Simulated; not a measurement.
Consider WSeS.

```
W Se S
1.0
     3.29407    0.00000    0.00000
    -1.64704    2.85275    0.00000
     0.00000    0.00000   13.07099
W Se S
2 2 2
Direct
  0.00000 0.00000 0.00000
  0.33333 0.66667 0.49998
  0.00000 0.00000 0.62773
  0.00000 0.00000 0.37223
  0.33333 0.66667 0.88331
  0.33333 0.66667 0.11669
```

Space group P-6m2; a structure from a database of computed crystals, not necessarily the ambient phase; started from the database structure prototype, which need not be the ambient phase; changed on purpose from its base cell (hydrostatic strain +1.9%).

Level of theory: DFT, PBE, plane waves, PAW.

What can the converged valence pseudo-density and electron localisation function tell about the bonding?

W–S (2.44 Å): ρ is about 0.6 e/Å³ halfway; the ELF peaks at about 0.85 in the valence shell of S, 0.8 Å from its nucleus, and is about 0.50 at the midpoint.
W–Se (2.53 Å): ρ at the midpoint is about 0.56 e/Å³; the ELF is about 0.55 at the midpoint.

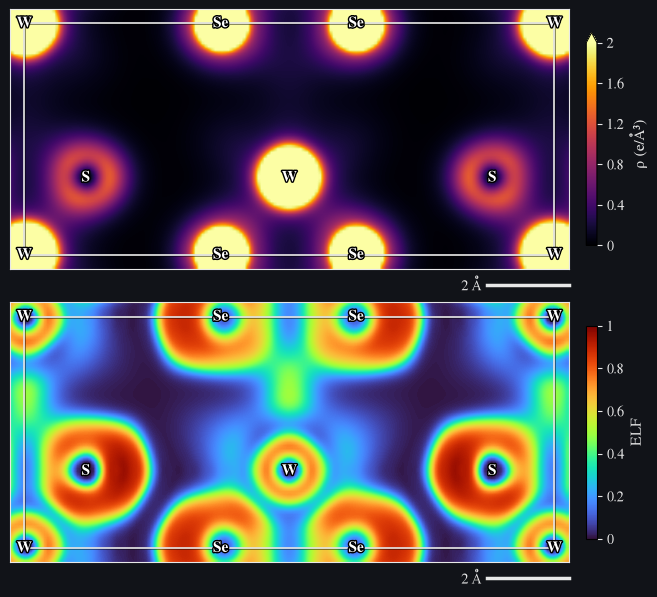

Computed valence pseudo-density and electron localisation function on the (110) plane of the conventional cell, in this order. 

In a PAW calculation such maps are meaningful between the atoms, not at the nuclei.

Timing: the PBE single point behind this (6 atoms in its input) needed 6.7 s of wall time on 4 threads of AMD EPYC 7R43 (Zen 3), with a peak memory of 0.56 GiB. Command: `dft run input.yaml --threads 4 --pin off --max-ram 4608MiB --backend cpu --events-out ev --progress --plain --runs-dir out`. The host was shared with other jobs. The program was a development build.
